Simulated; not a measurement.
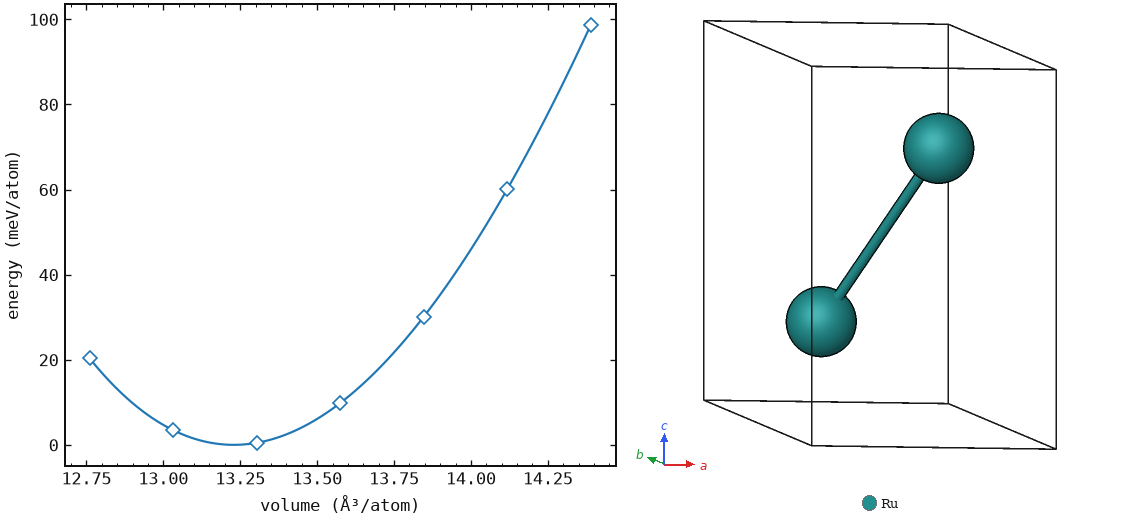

The figure shows the energy against volume for Ru, space group P6_3/mmc (No. 194). The conventional cell is drawn beside the plot.

Starting cell:
```
CELL_PARAMETERS angstrom
2.70580 0.00000 0.00000
-1.35290 2.34329 0.00000
0.00000 0.00000 4.28190
ATOMIC_POSITIONS crystal
Ru 0.66667 0.33333 0.75000
Ru 0.33333 0.66667 0.25000
```

Calculation: plane-wave DFT, no spin polarisation; energies at scaled volumes of the given cell, shape and fractions fixed, counted from the fit's minimum, third-order Birch-Murnaghan fit. Level: PBE0.

| setting | value |
| --- | --- |
| k mesh | 6×6×4 |
| occupations | Fermi–Dirac |
| smearing width | 0.05 eV |
| potentials | built-in PAW |
| wave cutoff | 420 eV |
| density cutoff | 1680 eV |

This calculation gives: equilibrium volume 13.23 Å³/atom and bulk modulus 366 GPa.

Now the level changes from PBE0 to PBEsol. The second calculation uses k mesh 11×11×6. Predict the effect.

The equilibrium volume rises from 13.23 to 13.32 Å³/atom (+0.7 %) and the bulk modulus falls from 366 to 347 GPa (−5.2 %).

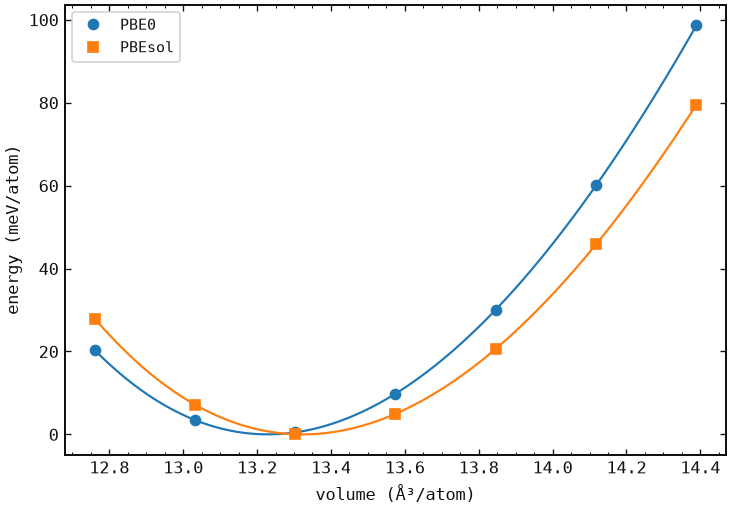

The two results together.

For PBE0, limits of the calculation: coarse k mesh; shape and atomic fractions are frozen while scaling, which makes layered, chain and framework solids too stiff.

For PBEsol, limits of the calculation: shape and atomic fractions are frozen while scaling, which makes layered, chain and framework solids too stiff.

V0 and the bulk modulus come from third-order Birch–Murnaghan fits.

Wall-clock times with 2 atoms in the input: PBEsol single point (7 runs), 2.1 to 4.3 s each on one thread; PBE0 single point (7 runs), 11 to 14 s each on 2 threads; PBEsol equation of state, 19 s on one thread; PBE0 equation of state, 85 s on 2 threads. They ran on Arm Neoverse V1 or Intel Xeon at 2.3 GHz. This isn't a like-for-like benchmark. The hosts were shared, so the times are rough. The program was a development build.
